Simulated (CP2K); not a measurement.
**Energy of TiW along an even scaling of the cell**

System: TiW (Cmmm, 2 atoms in the cell).
Method: Kohn-Sham DFT of a periodic cell, PBEsol, GTH-PBE with UZH-TZVP basis, no spin polarisation (CP2K 2026.2).

The 6 runs differ only in the geometry, by an even scaling of the cell at fixed fractional positions. The structure derives from a Materials Project entry.

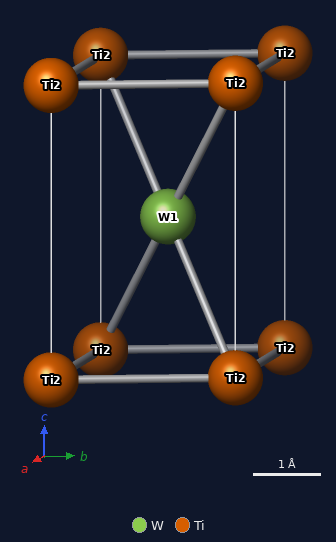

Figure 1. The structure of run 4 (ball-and-stick view of the cell of the calculation, seen slightly off an axis; atoms are numbered from 1 in the order of the input). An atom can appear more than once, as a periodic image.

### Input of run 4
```
&GLOBAL
  PROJECT tiw_eos
  RUN_TYPE ENERGY_FORCE
  PRINT_LEVEL LOW
&END GLOBAL
&FORCE_EVAL
  METHOD QS
  STRESS_TENSOR ANALYTICAL
  &DFT
    BASIS_SET_FILE_NAME BASIS_MOLOPT_UZH
    POTENTIAL_FILE_NAME POTENTIAL_UZH
    WFN_RESTART_FILE_NAME previous-RESTART.kp
    &MGRID
      CUTOFF 450
      REL_CUTOFF 60
      NGRIDS 4
    &END MGRID
    &QS
      METHOD GPW
      EPS_DEFAULT 1.0E-10
    &END QS
    &KPOINTS
      SCHEME MONKHORST-PACK 10 10 6
      GAMMA_CENTERED T
      SYMMETRY T
      SYMMETRY_BACKEND SPGLIB
    &END KPOINTS
    &SCF
      SCF_GUESS RESTART
      EPS_SCF 1.0E-6
      MAX_SCF 100
      ADDED_MOS 16
      CHOLESKY OFF
      EPS_EIGVAL 1.0E-7
      &DIAGONALIZATION ON
        ALGORITHM STANDARD
      &END DIAGONALIZATION
      &MIXING ON
        METHOD BROYDEN_MIXING
        ALPHA 0.4
        BETA 1.5
        NBUFFER 8
      &END MIXING
      &SMEAR ON
        METHOD FERMI_DIRAC
        ELECTRONIC_TEMPERATURE 580.23
      &END SMEAR
    &END SCF
    &XC
      &XC_FUNCTIONAL
        &GGA_X_PBE_SOL
        &END GGA_X_PBE_SOL
        &GGA_C_PBE_SOL
        &END GGA_C_PBE_SOL
      &END XC_FUNCTIONAL
    &END XC
    &PRINT
      &KPOINTS ON
      &END KPOINTS
      &MULLIKEN ON
      &END MULLIKEN
      &MO ON
        ENERGIES T
        OCCUPATION_NUMBERS T
        &EACH
          QS_SCF 0
        &END EACH
        ADD_LAST NUMERIC
      &END MO
    &END PRINT
  &END DFT
  &SUBSYS
    &CELL
      A 2.7793245080 0.0000000000 0.0000000000
      B -0.9272814605 2.6200751543 0.0000000000
      C 0.0000000000 0.0000000000 4.4977078421
      PERIODIC XYZ
    &END CELL
    &COORD
      SCALED
      W   0.5000000000 0.5000000000 0.5000000000
      Ti  0.0000000000 0.0000000000 0.0000000000
    &END COORD
    &KIND W
      BASIS_SET TZVP-MOLOPT-PBE-GTH-q14
      POTENTIAL GTH-PBE-q14
    &END KIND
    &KIND Ti
      BASIS_SET TZVP-MOLOPT-PBE-GTH-q12
      POTENTIAL GTH-PBE-q12
    &END KIND
    &PRINT
      &ATOMIC_COORDINATES ON
      &END ATOMIC_COORDINATES
      &CELL ON
      &END CELL
    &END PRINT
  &END SUBSYS
  &PRINT
    &FORCES ON
    &END FORCES
    &STRESS_TENSOR ON
    &END STRESS_TENSOR
  &END PRINT
&END FORCE_EVAL
```

Command:
```bash
OMP_NUM_THREADS=1 cp2k.psmp -i tiw_eos.inp -o tiw_eos.out
```

Lattice vectors (Å) and fractional positions of run 4:
```
   2.779325    0.000000    0.000000
  -0.927281    2.620075    0.000000
   0.000000    0.000000    4.497708
W   0.500000  0.500000  0.500000
Ti  0.000000  0.000000  0.000000
```

Run 3 differs from it as follows:
```diff
-      A 2.7793245080 0.0000000000 0.0000000000
-      B -0.9272814605 2.6200751543 0.0000000000
-      C 0.0000000000 0.0000000000 4.4977078421
+      A 2.7425079279 0.0000000000 0.0000000000
+      B -0.9149981406 2.5853680855 0.0000000000
+      C 0.0000000000 0.0000000000 4.4381285375
```

### Results, with one run withheld

```tsv
run	volume per atom (Å³)	free energy per atom, from the lowest run given (meV)	pressure (GPa)
1	15.092	11.82	8.37
2	15.413	0.00	3.51
3	15.734	?	?
4	16.376	16.79	−8.52
5	16.697	37.21	−11.81
6	17.018	63.93	−14.79
```

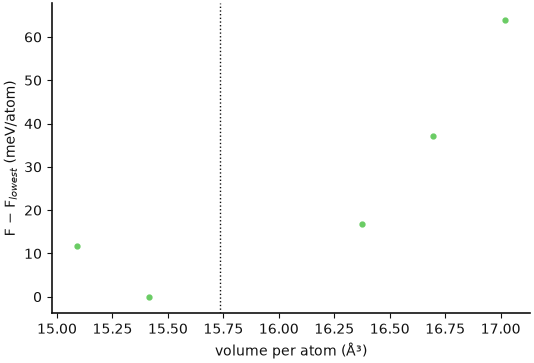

Figure 2. Free energy per atom of the runs given; the dotted line marks run 3.

Estimate the energy of run 3 from the others.

A cubic polynomial in V^(−2/3) (the Birch–Murnaghan form), fitted to the 5 runs given, misses them by under 0.01 meV per atom. With x = V^(−2/3) − 0.15690 Å⁻², it reads F = 4.4256 − 5094 x + 9.0718e+05 x² − 7.6192e+05 x³ (meV per atom). At run 3 it gives −2.55 meV per atom, and the run itself gives −2.56. The slope of the fit gives a pressure −dF/dV of −0.89 GPa there, and the run prints −0.89 GPa. The fit has its minimum at 15.666 Å³ per atom, where V d²F/dV² gives 209 GPa. Cell shape and fractional positions are held, so this is the stiffness under even scaling; the relaxed bulk modulus wasn't computed.

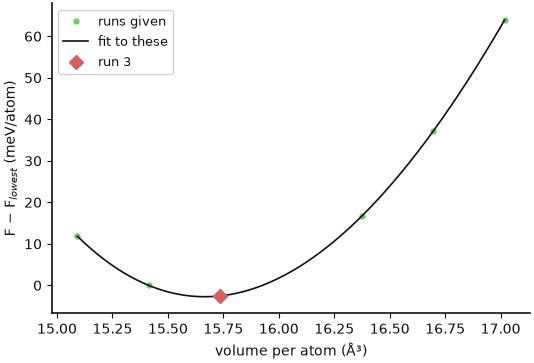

Figure 3. The fit and the withheld run.

### Some lines of the output (run 3)
```
[...]
 CELL| Volume [angstrom^3]:                                            31.468073
 CELL_REF| Volume [angstrom^3]:                                        31.468073
                        Smear method:                                FERMI_DIRAC
  Step     Update method      Time    Convergence         Total energy    Change
  Fermi energy:                                                 0.50078768723474
  Total energy:                                              -126.04629387300612
  Total energy (extrapolated to T->0):                       -126.04584772648063
 MO| E(Fermi):            0.500788 a.u.         13.627126 eV
```

Notes: Spin–orbit coupling is left out, which matters for W.

Run times: 6 timed runs behind this (PBEsol single point; inputs of 2 atoms) needed 2.3 to 3.5 min of wall time each (median 3.1 min), on one thread of AMD EPYC 7R43 (Zen 3). The hosts were shared, so the times are rough.
